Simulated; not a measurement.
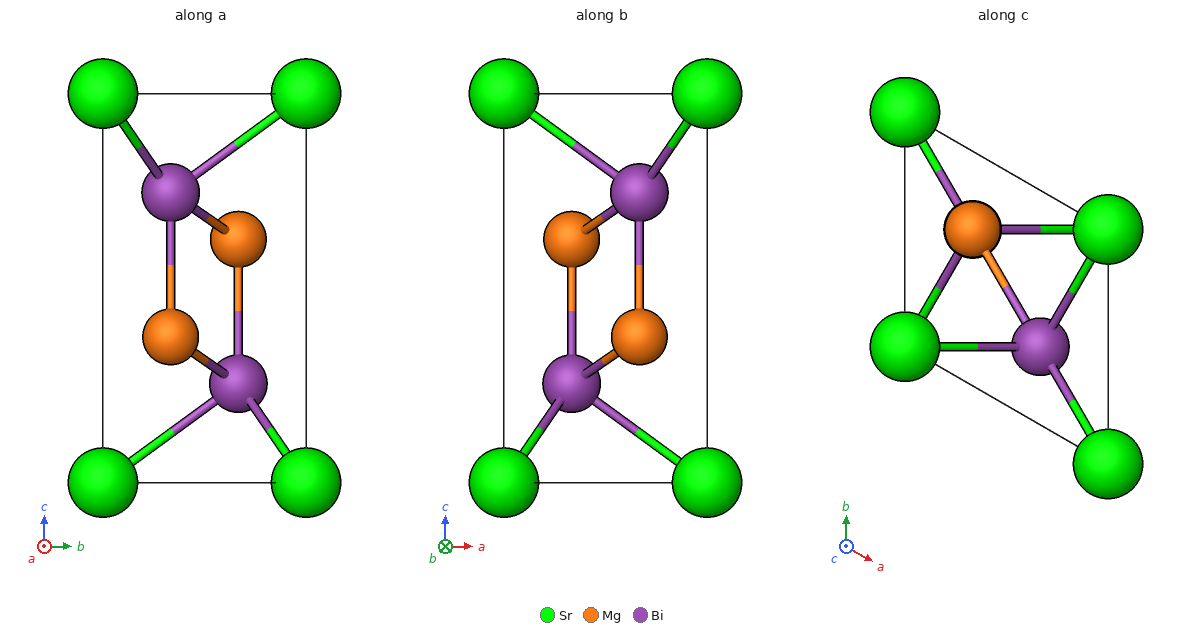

Structure drawing (ball-and-stick), viewed along the a axis, along the b axis and along the c axis. The parallelepiped is the conventional unit cell.

Connected in the drawing: Bi–Mg up to 3.71 Å, Bi–Sr up to 4.34 Å (cut-off distances).

The composition is SrMg2Bi2.

### Structure type?

CaAl₂Si₂ type.

### What kind of network do the bonds form?

With all bonds counted the structure is a three-dimensional framework. Leaving out the bonds to Sr, what remains is MgBi layers parallel to (001).

Starting structure: a structure listed in the Materials Project. Earlier steps of the study, as a rule a relaxation of our own, may have changed the cell and positions, so they can lie some per cent off the listed ones. An electronic-structure calculation with the program was run on it.

A run of the PBE band structure behind this (5 atoms in its input) took 9 s of wall time on 4 threads of Arm Neoverse N1, with a peak memory of 0.63 GiB. The host was shared, so the time is rough. The program was a development build.
